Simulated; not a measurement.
Structure data:

```xyz
20
Lattice="5.4618 0.0000 0.0000 2.7309 4.7300 0.0000 2.4578 1.1037 9.5814" Properties=species:S:1:pos:R:3 pbc="T T T"
In    5.3252    4.4935    5.1406
In    5.3252    1.3402    0.3499
In    5.3252    4.4935    2.0455
In    8.0561    2.9169    6.8362
In    5.3252    4.4935    9.2315
In    5.3252    1.3402    4.4408
In    2.5943    2.9169    2.7452
In    5.3252    1.3402    7.5360
O     8.8632    4.3147    8.3838
O     3.4014    1.1614    3.5930
O     6.4420    2.9169    8.3838
O     3.7111    4.4935    3.5930
O     3.4014    1.5190    8.3838
O     6.1323    3.0957    3.5930
O     7.2491    4.6723    5.9884
O     1.7873    1.5190    1.1977
O     6.9394    1.3402    5.9884
O     4.2085    2.9169    1.1977
O     4.5182    2.7381    5.9884
O     7.2491    4.3147    1.1977
```

Q: Describe what this structure looks like.

A: The solid is In2O3. Space group P-1 (No. 2), lattice primitive triclinic. The cell comprises 4 formula units: 8 In, 12 O.

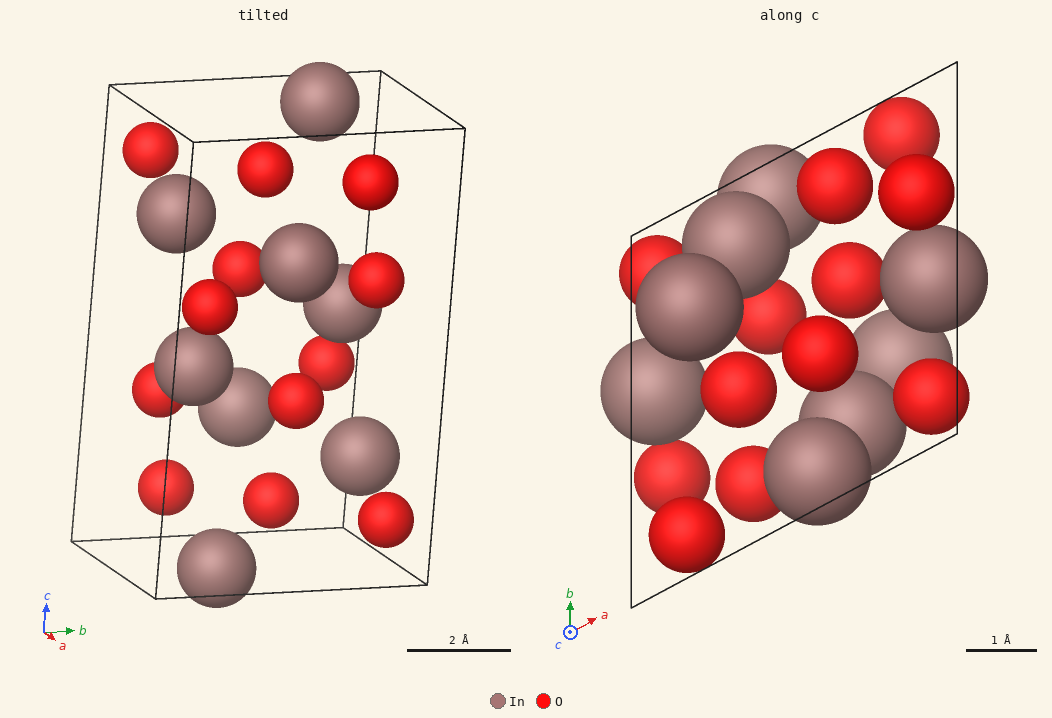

The structure above is drawn in spheres-only style and viewed slightly off an axis and along the c axis. The wireframe shows the conventional unit cell.

The structure comes from a structure as deposited in the Crystallography Open Database. The cell was then strained or its atoms displaced on purpose. A calculation with the program used it as input.

At this level of theory the cell isn't at rest (force components up to 2.4 eV/Å), so its distances can differ from those at equilibrium, the more so the softer the solid.

The LDA single point behind this (20 atoms in its input) took 85 s of wall time on 2 threads of Intel Xeon at 2.5 GHz (Skylake/Cascade Lake), with a peak memory of 1.3 GiB. Command: `dft run input.yaml --threads 2 --pin off --max-ram 5120MiB --backend cpu --events-out ev --progress --plain --runs-dir out`. The host was shared, and the program was a development build.
